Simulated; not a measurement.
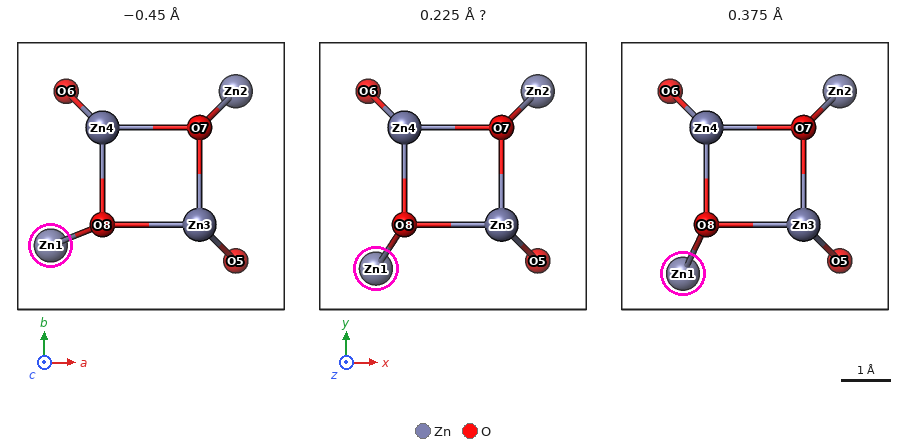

Energy scan for solid ZnO (P4_2/mnm), in which Zn1 (one in each cell of 8 atoms) is moved along Cartesian [1 -1 0], all else fixed. Style: ball-and-stick. Shown: the cell of the calculation, along the c axis. The ringed atoms are those of the scanned coordinate.

Computed with DFT PBEsol, scalar-relativistic, plane waves, PAW. Set-up: plane-wave cutoff 420 eV; k-point mesh 6 × 6 × 8; occupations gaussian; smearing width 0.05 eV; no spin polarisation. Energies (free energies at the smearing named) are counted from the relaxed crystal.

```json
{"displacement (Å)": "−0.450", "energy change (meV/cell)": "718"}
{"displacement (Å)": "−0.150", "energy change (meV/cell)": "73"}
{"displacement (Å)": "0.000", "energy change (meV/cell)": "0"}
{"displacement (Å)": "0.075", "energy change (meV/cell)": "18"}
{"displacement (Å)": "0.225", "energy change (meV/cell)": "?"}
{"displacement (Å)": "0.300", "energy change (meV/cell)": "302"}
{"displacement (Å)": "0.375", "energy change (meV/cell)": "484"}
```

Question: One row is withheld. What is its energy?

Answer: A straight line between the two neighbours gives 207 meV/cell. A cubic through the four nearest rows (0.000, 0.075, 0.300, 0.375) gives, with Lagrange weights, (−0.2000)(0) + (0.5000)(18) + (1.0000)(302) + (−0.3000)(484) = 166 meV/cell. The calculation gives 166 meV/cell, so the cubic is right to the digits shown and the straight line 41 meV/cell too high, as the curve bends upwards here.

The whole profile:

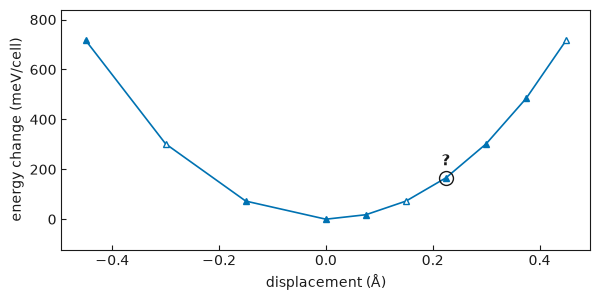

Timing: 7 of the runs behind this (PBEsol single point; inputs of 8 atoms) took 9.8 to 30 s of wall time each (median 27 s), on 2 threads of Intel Xeon at 2.7 GHz. Launch command: `dft run input.yaml --threads 2 --pin off --max-ram 5120MiB --backend cpu --events-out ev --progress --plain --runs-dir out`. The hosts were shared with other jobs. The program was a development build.
